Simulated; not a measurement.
Elastic-constant calculation, with input and output: TiRu (part 1 of 2)

The run: elastic-constant calculation of TiRu (Pm-3m, 2 atoms in the cell). Method and program: DFT, LDA, all-electron LAPW, scalar-relativistic; elastic constants from stresses of strained cells, no spin polarisation.

The structure derives from an entry of the Crystallography Open Database. It belongs to a series of runs on one base structure; here: at 20 GPa. Figures and captions count atoms from 1; the log counts them from 0 in places.

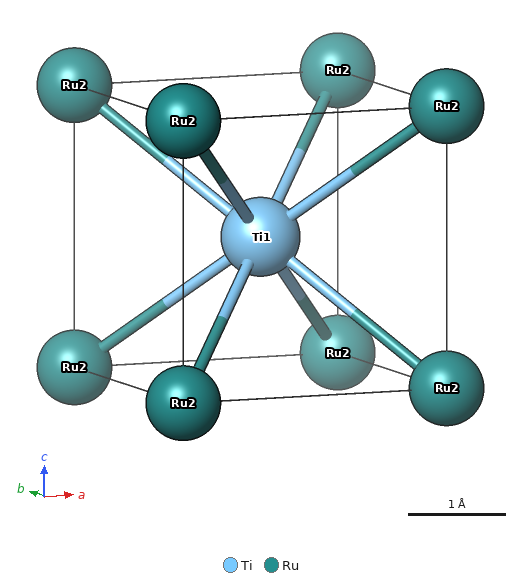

*The structure (ball-and-stick view of the cell of the calculation, seen slightly off an axis; atoms are numbered from 1 in the order of the input). An atom can appear more than once, as a periodic image.*

The input
```yaml
crystal:
  lattice:
    - [2.95214307965, 0.0, 0.0]
    - [0.0, 2.95214307965, 0.0]
    - [0.0, 0.0, 2.95214307965]
  atoms:
    - { symbol: Ti, position: [0.5, 0.5, 0.5] }
    - { symbol: Ru, position: [0.0, 0.0, 0.0] }
kpoints:
  mp_grid: { grid: [14, 14, 14] }
scf:
  occupations: { method: fermi_dirac, width: 0.08 }
hamiltonian:
  xc: lda
  pseudopotentials: { kind: all_electron, lapw: { basis_error: 0.001 } }
elastic:
  mode: relaxed_ion
  stencil: four_point
  amplitude: 0.003
```

Machine: 1 thread of Arm Neoverse V2, 24 GiB of memory available, shared host.

Launched with:
```bash
dft run input.yaml --threads 1 --pin off --max-ram 2560MiB --backend cpu --events-out ev --progress --plain --runs-dir out
```

Output
```
LAPW: plane waves up to 9.008 Å⁻¹, error target 1.0e-3 eV per atom; small_component_spin mean_spin; Ti in spheres of 1.214 Å, 18 of its electrons in bands, Dirac shells []; Ru in spheres of 1.266 Å, 32 of its electrons in bands, Dirac shells [] (how accurate: hamiltonian.pseudopotentials.lapw.basis_error, Limitations)
Engine: dft, aarch64-unknown-linux-gnu
Pseudopotentials: kind: all_electron
Pseudopotential: Ti, LAPW, valence charge 18, lapw/all_electron/scalar/gaussian/Ti, Koelling and Harmon's equation, gaussian nucleus
Pseudopotential: Ru, LAPW, valence charge 32, lapw/all_electron/scalar/gaussian/Ru, Koelling and Harmon's equation, gaussian nucleus
Functional definition: SPW92
  exchange = slater_x
  correlation = pw_c
Crystal: 2 atoms, lattice volume = 25.728 Å³
Basis set: ecut = 309.15085833712084 eV, 305 PW (Γ), exchange–correlation at level 2
Bands: 30, of which v1, the nominal top of the filled ones, is band 25 counted from 1 (24 counted from 0)
Symmetry: 48 space group operations
Space group: Pm-3m (ITA 221), of the structure as read, at distance tolerance 3.0e-5 Å
k-points: 120 of 2744
Non-local potential: Ti, projectors of the file, none
Non-local potential: Ru, projectors of the file, none
Initial density: superposition of atomic densities (chi_scale 0.1, normalization cell, long waves kept (reshape's long-wave potential 0.00 eV rms))
Initial wavefunctions: plane waves of lowest kinetic energy (no species holds an atomic orbital)
Functional: x = slater, c = lda
iter 1 solved again at ethr=3.62e-3 eV; its pass at ethr=1.00e-1 eV (dr2=1.81e0 eV) is discarded
SCF iter   1: F=—  HF=-146361.651021 eV  |F-HF|=—  |Δ(HF+E_count)|=         —  Δρ=7.84e-2  dr2=1.81e0  ethr=3.62e-3  ⟨swp⟩=2.0  Hψ=21899  notcnv=0
preconditioner: auto → Kerker (q_TF=auto, 3.048 Å⁻¹)  [metal: Δε(μ)=0.035 eV  Ē_g=5.684 eV  σ=0.080 eV  W_gap=0.11  n_scr=18 (ndim 8)  ℏωp=25.4 eV  f_vac=0.000  D(μ)=0.50/eV (n_scr^D=0)]
SCF iter   2: F=—  HF=-146361.848258 eV  |F-HF|=—  |Δ(HF+E_count)|=   1.97e-1  Δρ=9.44e-2  dr2=3.80e0  ethr=3.62e-3  ⟨swp⟩=2.1  Hψ=10676  notcnv=0
iter 3 solved again at ethr=2.71e-4 eV; its pass at ethr=3.62e-3 eV (dr2=1.35e-1 eV) is discarded
SCF iter   3: F=—  HF=-146360.490435 eV  |F-HF|=—  |Δ(HF+E_count)|=    1.36e0  Δρ=2.25e-2  dr2=1.35e-1  ethr=2.71e-4  ⟨swp⟩=2.0  Hψ=17445  notcnv=0
SCF iter   4: F=—  HF=-146360.431733 eV  |F-HF|=—  |Δ(HF+E_count)|=         —  Δρ=6.78e-3  dr2=9.78e-3  ethr=2.70e-4  ⟨swp⟩=2.0  Hψ=10443  notcnv=0
the basis was enlarged: its passes take 275.3 KiB over the memory plan, 1 of 1 planned eigensolver slots
SCF iter   5: F=—  HF=-146360.434717 eV  |F-HF|=—  |Δ(HF+E_count)|=   2.98e-3  Δρ=5.43e-3  dr2=6.06e-3  ethr=1.96e-5  ⟨swp⟩=2.0  Hψ=10850  notcnv=0
SCF iter   6: F=—  HF=-146360.430887 eV  |F-HF|=—  |Δ(HF+E_count)|=   3.83e-3  Δρ=1.97e-3  dr2=1.13e-3  ethr=1.21e-5  ⟨swp⟩=2.0  Hψ=10840  notcnv=0
SCF iter   7: F=—  HF=-146360.430822 eV  |F-HF|=—  |Δ(HF+E_count)|=   6.45e-5  Δρ=7.86e-4  dr2=2.38e-4  ethr=2.26e-6  ⟨swp⟩=2.0  Hψ=10849  notcnv=0
SCF iter   8: F=—  HF=-146360.430765 eV  |F-HF|=—  |Δ(HF+E_count)|=   5.74e-5  Δρ=2.86e-4  dr2=3.21e-5  ethr=4.76e-7  ⟨swp⟩=2.0  Hψ=10851  notcnv=0
SCF iter   9: F=—  HF=-146360.430757 eV  |F-HF|=—  |Δ(HF+E_count)|=   7.70e-6  Δρ=3.42e-5  dr2=3.04e-7  ethr=6.41e-8  ⟨swp⟩=2.0  Hψ=10849  notcnv=0
SCF iter  10: F=—  HF=-146360.430757 eV  |F-HF|=—  |Δ(HF+E_count)|=   5.00e-8  Δρ=9.97e-6  dr2=3.30e-8  ethr=6.08e-10  ⟨swp⟩=2.0  Hψ=10848  notcnv=0
SCF iter  11: F=—  HF=-146360.430757 eV  |F-HF|=—  |Δ(HF+E_count)|=   1.01e-8  Δρ=2.46e-6  dr2=1.39e-9  ethr=6.60e-11  ⟨swp⟩=2.0  Hψ=10848  notcnv=0
SCF iter  12: F=—  HF=-146360.430757 eV  |F-HF|=—  |Δ(HF+E_count)|=  9.60e-10  Δρ=4.46e-7  dr2=2.48e-11  ethr=8.67e-12 (applied; sched 2.78e-12)  ⟨swp⟩=2.0  Hψ=10848  notcnv=0
SCF iter  13: F=—  HF=-146360.430757 eV  |F-HF|=—  |Δ(HF+E_count)|=  2.62e-10  Δρ=1.09e-7  dr2=3.28e-12  ethr=8.67e-12 (applied; sched 1.00e-12)  ⟨swp⟩=2.0  Hψ=10848  notcnv=0
SCF iter  14: F=—  HF=-146360.430757 eV  |F-HF|=—  |Δ(HF+E_count)|=  1.46e-10  Δρ=2.14e-8  dr2=6.26e-14  ethr=8.67e-12 (applied; sched 1.00e-12)  ⟨swp⟩=2.0  Hψ=10848  notcnv=0
SCF iter  15: F=-146360.430757 eV  HF=-146360.430757 eV  |F-HF|=2.33e-10  |Δ(HF+E_count)|=    0.00e0  Δρ=1.50e-8  dr2=5.33e-15  ethr=8.67e-12 (applied; sched 1.00e-12)  ⟨swp⟩=2.0  Hψ=10848  notcnv=0
SCF 1 converged in 15 iterations: F = -146360.430757 eV  dr2 = 5.33e-15
Crystal: 2 atoms, lattice volume = 25.574 Å³
Basis set: ecut = 310.3936779461176 eV, 305 PW (Γ), exchange–correlation at level 2
Symmetry: 16 space group operations
k-points: 288 of 2744
Initial density: handed on by an earlier stage of this run
Initial wavefunctions: plane waves of lowest kinetic energy (no species holds an atomic orbital; no wavefunctions were taken with the density)
iter 1 solved again at ethr=2.72e-7 eV; its pass at ethr=1.00e-1 eV (dr2=1.36e-4 eV) is discarded
SCF iter   1: F=—  HF=-146360.409784 eV  |F-HF|=—  |Δ(HF+E_count)|=         —  Δρ=5.97e-4  dr2=1.39e-4  ethr=2.72e-7  ⟨swp⟩=4.7  Hψ=66176  notcnv=0
preconditioner: auto → Kerker (q_TF=auto, 3.051 Å⁻¹)  [metal: Δε(μ)=0.009 eV  Ē_g=5.543 eV  σ=0.080 eV  W_gap=0.03  n_scr=18 (ndim 8)  ℏωp=25.4 eV  f_vac=0.000  D(μ)=0.61/eV (n_scr^D=0)]
SCF iter   2: F=—  HF=-146360.409782 eV  |F-HF|=—  |Δ(HF+E_count)|=   1.69e-6  Δρ=5.81e-4  dr2=1.33e-4  ethr=2.72e-7  ⟨swp⟩=2.0  Hψ=26047  notcnv=0
SCF iter   3: F=—  HF=-146360.409737 eV  |F-HF|=—  |Δ(HF+E_count)|=   4.57e-5  Δρ=2.11e-4  dr2=1.42e-5  ethr=2.65e-7  ⟨swp⟩=2.0  Hψ=26031  notcnv=0
SCF iter   4: F=—  HF=-146360.409733 eV  |F-HF|=—  |Δ(HF+E_count)|=   4.02e-6  Δρ=1.31e-4  dr2=6.11e-6  ethr=2.84e-8  ⟨swp⟩=2.0  Hψ=26032  notcnv=0
iter 5 solved again at ethr=6.25e-10 eV; its pass at ethr=1.22e-8 eV (dr2=3.12e-7 eV) is discarded
SCF iter   5: F=—  HF=-146360.409731 eV  |F-HF|=—  |Δ(HF+E_count)|=   1.87e-6  Δρ=3.13e-5  dr2=3.13e-7  ethr=6.25e-10  ⟨swp⟩=2.0  Hψ=43733  notcnv=0
SCF iter   6: F=—  HF=-146360.409731 eV  |F-HF|=—  |Δ(HF+E_count)|=   1.39e-7  Δρ=6.93e-6  dr2=7.68e-9  ethr=6.25e-10  ⟨swp⟩=3.0  Hψ=26693  notcnv=0
SCF iter   7: F=—  HF=-146360.409731 eV  |F-HF|=—  |Δ(HF+E_count)|=    0.00e0  Δρ=5.15e-6  dr2=1.18e-8  ethr=1.54e-11  ⟨swp⟩=2.2  Hψ=26109  notcnv=0
SCF iter   8: F=—  HF=-146360.409731 eV  |F-HF|=—  |Δ(HF+E_count)|=   2.33e-9  Δρ=2.20e-6  dr2=2.19e-9  ethr=1.54e-11  ⟨swp⟩=2.0  Hψ=26032  notcnv=0
SCF iter   9: F=—  HF=-146360.409731 eV  |F-HF|=—  |Δ(HF+E_count)|=  3.49e-10  Δρ=4.33e-7  dr2=8.59e-11  ethr=8.66e-12 (applied; sched 4.38e-12)  ⟨swp⟩=2.0  Hψ=26032  notcnv=0
SCF iter  10: F=—  HF=-146360.409731 eV  |F-HF|=—  |Δ(HF+E_count)|=  1.46e-10  Δρ=7.69e-8  dr2=1.87e-12  ethr=8.66e-12 (applied; sched 1.00e-12)  ⟨swp⟩=2.0  Hψ=26032  notcnv=0
SCF iter  11: F=—  HF=-146360.409731 eV  |F-HF|=—  |Δ(HF+E_count)|=  5.82e-11  Δρ=6.02e-8  dr2=1.62e-12  ethr=8.66e-12 (applied; sched 1.00e-12)  ⟨swp⟩=2.0  Hψ=26032  notcnv=0
SCF iter  12: F=-146360.409731 eV  HF=-146360.409731 eV  |F-HF|=2.91e-11  |Δ(HF+E_count)|=  5.82e-11  Δρ=1.50e-8  dr2=2.19e-14  ethr=8.66e-12 (applied; sched 1.00e-12)  ⟨swp⟩=2.0  Hψ=26032  notcnv=0
SCF 2 converged in 12 iterations: F = -146360.409731 eV  dr2 = 2.19e-14
Crystal: 2 atoms, lattice volume = 25.651 Å³
Basis set: ecut = 309.7707099414655 eV, 305 PW (Γ), exchange–correlation at level 2
iter 1 solved again at ethr=7.08e-8 eV; its pass at ethr=1.00e-1 eV (dr2=3.54e-5 eV) is discarded
SCF iter   1: F=—  HF=-146360.420683 eV  |F-HF|=—  |Δ(HF+E_count)|=         —  Δρ=2.98e-4  dr2=3.50e-5  ethr=7.08e-8  ⟨swp⟩=5.1  Hψ=69471  notcnv=0
preconditioner: auto → Kerker (q_TF=auto, 3.049 Å⁻¹)  [metal: Δε(μ)=0.013 eV  Ē_g=5.527 eV  σ=0.080 eV  W_gap=0.04  n_scr=18 (ndim 8)  ℏωp=25.4 eV  f_vac=0.000  D(μ)=0.61/eV (n_scr^D=0)]
SCF iter   2: F=—  HF=-146360.420683 eV  |F-HF|=—  |Δ(HF+E_count)|=   9.28e-8  Δρ=2.92e-4  dr2=3.38e-5  ethr=7.00e-8  ⟨swp⟩=2.0  Hψ=26047  notcnv=0
SCF iter   3: F=—  HF=-146360.420672 eV  |F-HF|=—  |Δ(HF+E_count)|=   1.05e-5  Δρ=1.63e-4  dr2=1.09e-5  ethr=6.76e-8  ⟨swp⟩=2.0  Hψ=26036  notcnv=0
SCF iter   4: F=—  HF=-146360.420670 eV  |F-HF|=—  |Δ(HF+E_count)|=   2.06e-6  Δρ=7.46e-5  dr2=2.16e-6  ethr=2.19e-8  ⟨swp⟩=2.0  Hψ=26035  notcnv=0
iter 5 solved again at ethr=2.25e-10 eV; its pass at ethr=4.33e-9 eV (dr2=1.13e-7 eV) is discarded
SCF iter   5: F=—  HF=-146360.420669 eV  |F-HF|=—  |Δ(HF+E_count)|=   5.47e-7  Δρ=1.80e-5  dr2=1.13e-7  ethr=2.25e-10  ⟨swp⟩=2.0  Hψ=43718  notcnv=0
SCF iter   6: F=—  HF=-146360.420669 eV  |F-HF|=—  |Δ(HF+E_count)|=   4.86e-8  Δρ=3.90e-6  dr2=3.64e-9  ethr=2.25e-10  ⟨swp⟩=2.9  Hψ=26583  notcnv=0
SCF iter   7: F=—  HF=-146360.420669 eV  |F-HF|=—  |Δ(HF+E_count)|=   1.14e-9  Δρ=2.30e-6  dr2=2.38e-9  ethr=8.76e-12 (applied; sched 7.29e-12)  ⟨swp⟩=2.2  Hψ=26109  notcnv=0
SCF iter   8: F=—  HF=-146360.420669 eV  |F-HF|=—  |Δ(HF+E_count)|=  4.95e-10  Δρ=7.05e-7  dr2=2.20e-10  ethr=8.66e-12 (applied; sched 4.77e-12)  ⟨swp⟩=2.0  Hψ=26035  notcnv=0
SCF iter   9: F=—  HF=-146360.420669 eV  |F-HF|=—  |Δ(HF+E_count)|=  8.73e-11  Δρ=9.12e-8  dr2=3.30e-12  ethr=8.66e-12 (applied; sched 1.00e-12)  ⟨swp⟩=2.0  Hψ=26035  notcnv=0
SCF iter  10: F=—  HF=-146360.420669 eV  |F-HF|=—  |Δ(HF+E_count)|=  2.91e-11  Δρ=2.23e-8  dr2=1.72e-13  ethr=8.66e-12 (applied; sched 1.00e-12)  ⟨swp⟩=2.0  Hψ=26035  notcnv=0
SCF iter  11: F=-146360.420669 eV  HF=-146360.420669 eV  |F-HF|=5.82e-11  |Δ(HF+E_count)|=  2.91e-11  Δρ=9.00e-9  dr2=1.69e-14  ethr=8.66e-12 (applied; sched 1.00e-12)  ⟨swp⟩=2.0  Hψ=26035  notcnv=0
SCF 3 converged in 11 iterations: F = -146360.420669 eV  dr2 = 1.69e-14
Crystal: 2 atoms, lattice volume = 25.806 Å³
Basis set: ecut = 308.5340982640307 eV, 305 PW (Γ), exchange–correlation at level 2
iter 1 solved again at ethr=8.72e-8 eV; its pass at ethr=1.00e-1 eV (dr2=4.36e-5 eV) is discarded
SCF iter   1: F=—  HF=-146360.440021 eV  |F-HF|=—  |Δ(HF+E_count)|=         —  Δρ=2.96e-4  dr2=3.54e-5  ethr=8.72e-8  ⟨swp⟩=5.0  Hψ=68622  notcnv=0
preconditioner: auto → Kerker (q_TF=auto, 3.046 Å⁻¹)  [metal: Δε(μ)=0.028 eV  Ē_g=5.495 eV  σ=0.080 eV  W_gap=0.09  n_scr=18 (ndim 8)  ℏωp=25.3 eV  f_vac=0.000  D(μ)=0.60/eV (n_scr^D=0)]
SCF iter   2: F=—  HF=-146360.440022 eV  |F-HF|=—  |Δ(HF+E_count)|=   5.14e-7  Δρ=2.96e-4  dr2=3.51e-5  ethr=7.08e-8  ⟨swp⟩=2.0  Hψ=26048  notcnv=0
SCF iter   3: F=—  HF=-146360.440011 eV  |F-HF|=—  |Δ(HF+E_count)|=   1.09e-5  Δρ=1.62e-4  dr2=1.10e-5  ethr=7.02e-8  ⟨swp⟩=2.0  Hψ=26037  notcnv=0
SCF iter   4: F=—  HF=-146360.440009 eV  |F-HF|=—  |Δ(HF+E_count)|=   2.05e-6  Δρ=7.40e-5  dr2=2.17e-6  ethr=2.20e-8  ⟨swp⟩=2.0  Hψ=26036  notcnv=0
iter 5 solved again at ethr=2.29e-10 eV; its pass at ethr=4.33e-9 eV (dr2=1.14e-7 eV) is discarded
SCF iter   5: F=—  HF=-146360.440008 eV  |F-HF|=—  |Δ(HF+E_count)|=   5.51e-7  Δρ=1.80e-5  dr2=1.15e-7  ethr=2.29e-10  ⟨swp⟩=2.0  Hψ=43722  notcnv=0
SCF iter   6: F=—  HF=-146360.440008 eV  |F-HF|=—  |Δ(HF+E_count)|=   5.02e-8  Δρ=4.02e-6  dr2=4.03e-9  ethr=2.29e-10  ⟨swp⟩=2.9  Hψ=26584  notcnv=0
SCF iter   7: F=—  HF=-146360.440008 eV  |F-HF|=—  |Δ(HF+E_count)|=   2.10e-9  Δρ=2.31e-6  dr2=2.42e-9  ethr=8.76e-12 (applied; sched 8.06e-12)  ⟨swp⟩=2.3  Hψ=26155  notcnv=0
SCF iter   8: F=—  HF=-146360.440008 eV  |F-HF|=—  |Δ(HF+E_count)|=  6.40e-10  Δρ=6.71e-7  dr2=1.99e-10  ethr=8.67e-12 (applied; sched 4.84e-12)  ⟨swp⟩=2.0  Hψ=26037  notcnv=0
SCF iter   9: F=—  HF=-146360.440008 eV  |F-HF|=—  |Δ(HF+E_count)|=    0.00e0  Δρ=1.02e-7  dr2=4.30e-12  ethr=8.67e-12 (applied; sched 1.00e-12)  ⟨swp⟩=2.0  Hψ=26037  notcnv=0
SCF iter  10: F=—  HF=-146360.440008 eV  |F-HF|=—  |Δ(HF+E_count)|=  5.82e-11  Δρ=2.55e-8  dr2=2.26e-13  ethr=8.67e-12 (applied; sched 1.00e-12)  ⟨swp⟩=2.0  Hψ=26037  notcnv=0
SCF iter  11: F=-146360.440008 eV  HF=-146360.440008 eV  |F-HF|=8.73e-11  |Δ(HF+E_count)|=  5.82e-11  Δρ=1.03e-8  dr2=2.97e-14  ethr=8.67e-12 (applied; sched 1.00e-12)  ⟨swp⟩=2.0  Hψ=26037  notcnv=0
SCF 4 converged in 11 iterations: F = -146360.440008 eV  dr2 = 2.97e-14
Crystal: 2 atoms, lattice volume = 25.883 Å³
Basis set: ecut = 307.92040512520606 eV, 305 PW (Γ), exchange–correlation at level 2
iter 1 solved again at ethr=3.09e-7 eV; its pass at ethr=1.00e-1 eV (dr2=1.54e-4 eV) is discarded
SCF iter   1: F=—  HF=-146360.448490 eV  |F-HF|=—  |Δ(HF+E_count)|=         —  Δρ=5.91e-4  dr2=1.42e-4  ethr=3.09e-7  ⟨swp⟩=4.6  Hψ=65674  notcnv=0
preconditioner: auto → Kerker (q_TF=auto, 3.045 Å⁻¹)  [metal: Δε(μ)=0.018 eV  Ē_g=5.479 eV  σ=0.080 eV  W_gap=0.06  n_scr=18 (ndim 8)  ℏωp=25.3 eV  f_vac=0.000  D(μ)=0.60/eV (n_scr^D=0)]
SCF iter   2: F=—  HF=-146360.448493 eV  |F-HF|=—  |Δ(HF+E_count)|=   3.02e-6  Δρ=5.96e-4  dr2=1.43e-4  ethr=2.85e-7  ⟨swp⟩=2.0  Hψ=26042  notcnv=0
iter 3 solved again at ethr=2.75e-8 eV; its pass at ethr=2.85e-7 eV (dr2=1.38e-5 eV) is discarded
SCF iter   3: F=—  HF=-146360.448445 eV  |F-HF|=—  |Δ(HF+E_count)|=   4.82e-5  Δρ=2.07e-4  dr2=1.38e-5  ethr=2.75e-8  ⟨swp⟩=2.0  Hψ=43712  notcnv=0
SCF iter   4: F=—  HF=-146360.448440 eV  |F-HF|=—  |Δ(HF+E_count)|=   4.55e-6  Δρ=1.29e-4  dr2=6.15e-6  ethr=2.75e-8  ⟨swp⟩=2.0  Hψ=26032  notcnv=0
SCF iter   5: F=—  HF=-146360.448438 eV  |F-HF|=—  |Δ(HF+E_count)|=   1.90e-6  Δρ=3.23e-5  dr2=3.43e-7  ethr=1.23e-8  ⟨swp⟩=2.1  Hψ=26073  notcnv=0
SCF iter   6: F=—  HF=-146360.448438 eV  |F-HF|=—  |Δ(HF+E_count)|=   1.57e-7  Δρ=6.52e-6  dr2=6.63e-9  ethr=6.86e-10  ⟨swp⟩=3.0  Hψ=26673  notcnv=0
SCF iter   7: F=—  HF=-146360.448438 eV  |F-HF|=—  |Δ(HF+E_count)|=  6.11e-10  Δρ=4.78e-6  dr2=1.03e-8  ethr=1.33e-11  ⟨swp⟩=2.1  Hψ=26079  notcnv=0
SCF iter   8: F=—  HF=-146360.448438 eV  |F-HF|=—  |Δ(HF+E_count)|=   1.72e-9  Δρ=2.11e-6  dr2=2.04e-9  ethr=1.33e-11  ⟨swp⟩=2.0  Hψ=26032  notcnv=0
SCF iter   9: F=—  HF=-146360.448438 eV  |F-HF|=—  |Δ(HF+E_count)|=  2.91e-11  Δρ=4.81e-7  dr2=1.08e-10  ethr=8.67e-12 (applied; sched 4.08e-12)  ⟨swp⟩=2.0  Hψ=26032  notcnv=0
SCF iter  10: F=—  HF=-146360.448438 eV  |F-HF|=—  |Δ(HF+E_count)|=  4.95e-10  Δρ=8.33e-8  dr2=2.66e-12  ethr=8.67e-12 (applied; sched 1.00e-12)  ⟨swp⟩=2.0  Hψ=26032  notcnv=0
SCF iter  11: F=—  HF=-146360.448438 eV  |F-HF|=—  |Δ(HF+E_count)|=  3.20e-10  Δρ=6.60e-8  dr2=1.98e-12  ethr=8.67e-12 (applied; sched 1.00e-12)  ⟨swp⟩=2.0  Hψ=26032  notcnv=0
SCF iter  12: F=-146360.448438 eV  HF=-146360.448438 eV  |F-HF|=0.00e0  |Δ(HF+E_count)|=  2.04e-10  Δρ=1.59e-8  dr2=2.70e-14  ethr=8.67e-12 (applied; sched 1.00e-12)  ⟨swp⟩=2.0  Hψ=26032  notcnv=0
SCF 5 converged in 12 iterations: F = -146360.448438 eV  dr2 = 2.70e-14
Basis set: ecut = 309.15271325618266 eV, 305 PW (Γ), exchange–correlation at level 2
Symmetry: 8 space group operations
k-points: 456 of 2744
iter 1 solved again at ethr=1.53e-7 eV; its pass at ethr=1.00e-1 eV (dr2=7.64e-5 eV) is discarded
```

Run time: the LDA elastic-constant run behind this (2 atoms in its input) needed 14 min (wall time) on one thread of Arm Neoverse V2. The machine was shared, so the time is rough. The program was a development build.
